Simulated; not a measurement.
## Energy of SiC along a shift of atoms along one path

System: SiC (Cmc2₁, 4 atoms in the cell).
Method: DFT r2SCAN, scalar-relativistic, plane waves, PAW, no spin polarisation.

The 7 runs differ only in the geometry, by a shift of atoms along one path in a fixed cell. The shift s is measured from run 4: Si1 moves along the Cartesian direction (0.00, −1.00, 0.00), and Si2, C3 and C4 with it in fixed proportion. The structure derives from an entry of the Crystallography Open Database.

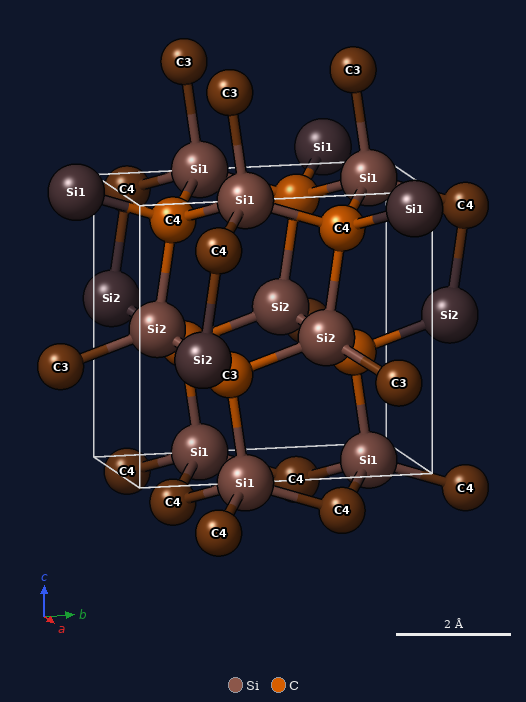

Figure 1. The structure of run 4 (ball-and-stick view of the cell 2 times as large as that of the calculation, set on its symmetry axes, seen slightly off an axis; neighbours outside the cell are drawn fainter; atoms are numbered from 1 in the order of the input). An atom can appear more than once, as a periodic image.

**Input of run 4**
```yaml
crystal:
  lattice:
    - [3.0759982064, 0.0, 0.0]
    - [-1.5379991032, 2.6638925888, 0.0]
    - [0.0, 0.0, 5.048]
  atoms:
    - { symbol: Si, position: [0.3614876217, 0.7229752433, 0.0] }
    - { symbol: Si, position: [0.6385123783, 0.2770247567, 0.5] }
    - { symbol: C, position: [0.3080015041, 0.6160030082, 0.385] }
    - { symbol: C, position: [0.6919984959, 0.3839969918, 0.885] }
basis:
  ecutwfc: 500
kpoints:
  mp_grid: { grid: [12, 12, 6] }
hamiltonian:
  xc: r2scan
scf:
  occupations: { method: gaussian, width: 0.05 }
output:
  forces: true
  stress: true
  eigenvalues: true
```

Command:
```bash
dft run input.yaml --threads 2 --pin off --max-ram 5120MiB --backend cpu --events-out ev --progress --plain --runs-dir out
```

Run 2 differs from it as follows:
```diff
-    - { symbol: Si, position: [0.3614876217, 0.7229752433, 0.0] }
-    - { symbol: Si, position: [0.6385123783, 0.2770247567, 0.5] }
-    - { symbol: C, position: [0.3080015041, 0.6160030082, 0.385] }
-    - { symbol: C, position: [0.6919984959, 0.3839969918, 0.885] }
+    - { symbol: Si, position: [0.3826033379, 0.7652066758, 0.0] }
+    - { symbol: Si, position: [0.6173966621, 0.2347933242, 0.5] }
+    - { symbol: C, position: [0.2890026322, 0.5780052644, 0.385] }
+    - { symbol: C, position: [0.7109973678, 0.4219947356, 0.885] }
```

**Results, with one run withheld**

| run | shift s of Si1 (Å) | free energy per atom, from the lowest run given (meV) | pressure (GPa) | gap on the mesh (eV) | force along the path (eV/Å) |
| --- | --- | --- | --- | --- | --- |
| 1 | −0.1500 | 223.15 | −0.78 | 1.53 | 6.148 |
| 2 | −0.1125 | ? | ? | ? | ? |
| 3 | −0.0750 | 120.27 | −0.49 | 2.02 | 4.780 |
| 4 | 0.0000 | 45.12 | −0.17 | 2.39 | 3.217 |
| 5 | 0.0750 | 0.00 | 0.09 | 2.62 | 1.595 |
| 6 | 0.3000 | 42.21 | −0.23 | 2.43 | −3.002 |
| 7 | 0.3750 | 111.81 | −0.67 | 2.12 | −4.413 |

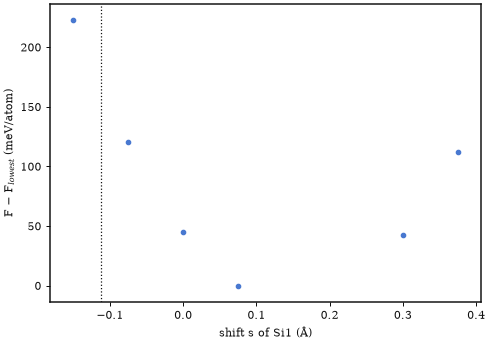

Figure 2. Free energy per atom of the runs given; the dotted line marks run 2.

Estimate the energy of run 2 from the others.

A cubic polynomial in the coordinate, fitted to the 6 runs given, misses them by at most 0.92 meV per atom. With x = s − 0.0875, it reads F = −3.8491 − 331.7 x + 2599.8 x² − 149.64 x³ (meV per atom). At run 2 it gives 167.68 meV per atom, and the run itself gives 168.50. The slope of the fit gives a force −dF/ds of 5.558 eV/Å along the path (summed over the atoms that move), and the printed forces give 5.498 eV/Å. The fit has its minimum at s = 0.1516 Å. The fit misses that run by 0.82 meV per atom. The gap on the mesh lies between 1.53 eV (run 1) and 2.62 eV (run 5); run 2 has 1.79 eV. These are gaps of this functional on this mesh, which can miss the band edges; they aren't the measured gap.

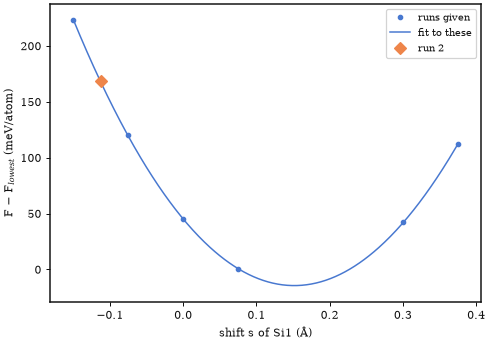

Figure 3. The fit and the withheld run.

**Output, shortened to warnings, some set-up lines, iterations and results (run 2)**
```
Basis set: ecut = 500 eV, 1099 PW (Γ), exchange–correlation on 96×96×160 points (64 copies of the dense FFT grid, shifted against one another)
Symmetry: 4 space group operations
k-points: 172 of 864 (time reversal used)
Initial density: superposition of atomic densities (neutral atoms: chi_scale 0, normalization atom), corrected by the library's trained network
[...]
SCF iter   1: F=—  HF=-1781.790223 eV  |F-HF|=—  |Δ(HF+E_count)|=         —  Δρ=6.67e-3  dr2=1.23e-2  dr2_τ=3.69e-1  ethr=1.77e-3  ⟨swp⟩=5.3  Hψ=13802  notcnv=0
SCF iter   2: F=—  HF=-1781.881060 eV  |F-HF|=—  |Δ(HF+E_count)|=   9.08e-2  Δρ=4.35e-3  dr2=4.08e-3  dr2_τ=7.81e-5  ethr=7.71e-5  ⟨swp⟩=2.0  Hψ=5507  notcnv=0
SCF iter   3: F=—  HF=-1781.881275 eV  |F-HF|=—  |Δ(HF+E_count)|=   2.15e-4  Δρ=7.43e-4  dr2=1.99e-4  dr2_τ=1.07e-5  ethr=2.55e-5  ⟨swp⟩=2.8  Hψ=3593  notcnv=0
SCF iter   4: F=—  HF=-1781.881312 eV  |F-HF|=—  |Δ(HF+E_count)|=   3.66e-5  Δρ=1.45e-4  dr2=5.85e-6  dr2_τ=1.50e-6  ethr=1.24e-6  ⟨swp⟩=2.0  Hψ=3331  notcnv=0
SCF iter   5: F=—  HF=-1781.881312 eV  |F-HF|=—  |Δ(HF+E_count)|=   1.03e-7  Δρ=6.47e-5  dr2=1.41e-6  dr2_τ=6.17e-8  ethr=3.66e-8  ⟨swp⟩=2.0  Hψ=3413  notcnv=0
SCF iter   6: F=-1781.881312 eV  HF=-1781.881312 eV  |F-HF|=1.23e-8  |Δ(HF+E_count)|=   3.15e-7  Δρ=1.56e-5  dr2=5.87e-8  dr2_τ=3.24e-9  ethr=6.25e-10  ⟨swp⟩=3.1  Hψ=8768  …
SCF 1 converged in 6 iterations: F = -1781.881312 eV  dr2 = 5.87e-8
SCF converged after 6 iterations
Free energy (F): -1781.881312 eV
Harris-Foulkes:  -1781.881312 eV  (|F-HF|=1.23e-8)
Internal energy: -1781.881312 eV  (E = F + TS)
E sigma→0 (E₀):  -1781.881312 eV
Fermi energy:    10.975138 eV
--- Per-component energies (eV) ---
  E_band       = 52.158557
  E_kinetic    = 270.843347
  E_local      = -203.151575  (includes V_loc(G=0)·N_el)
  E_nonlocal   = 100.629291
  E_hartree    = 63.723735
  E_xc         = -202.274971
  E_vxc        = -236.713790  (∫ρ·V_xc dr)
  E_paw        = -1240.379032  (= ΣΔE_a)
  E_vpaw       = -18.040735  (= ΣTr[D̂ρ^β])
  E_aug_tail   = 0.000017  (compensation charges beyond the density's cutoff)
  E_vtau       = 11.143249  (kinetic-family band-sum trace: ∫τ·v_τ [+ j·A + Jᵃ·Aᵃ] dr)
  E_ewald      = -571.069710
  E_core_change = -0.202413  (= ΣΔE_core)
  E_smearing   = -0.000000  (= −TS)
  E_closure    = -0.000000  (closes the sum)
  Σ components = -1781.881312   (vs F -1781.881312, Δ=0.00e0)
--- Forces (eV/Å), atoms counted from 1 ---
  atom   1  Si     0.00000000    -2.08491720     0.75067085
  atom   2  Si     0.00000000     2.08491720     0.75067085
  atom   3  C      0.00000000     0.73828877    -0.75069684
  atom   4  C      0.00000000    -0.73828877    -0.75069684
  max |Σ_I F_I| component: 5.20e-5 eV/Å
--- Stress (GPa, compression-positive) ---
        4.934619       0.000000       0.000000
        0.000000      -7.218145       0.000000
        0.000000       0.000000       0.341438
  P = ⅓ Tr σ = -0.6474 GPa (-6.474 kbar)
```

Time and hardware: 7 timed runs behind this (r2SCAN single point; inputs of 4 atoms) needed 2.8 to 2.9 s of wall time each (median 2.8 s), on 2 threads of AMD EPYC 9R45 (Zen 5). The hosts were shared, so the times are rough. The program was a development build.
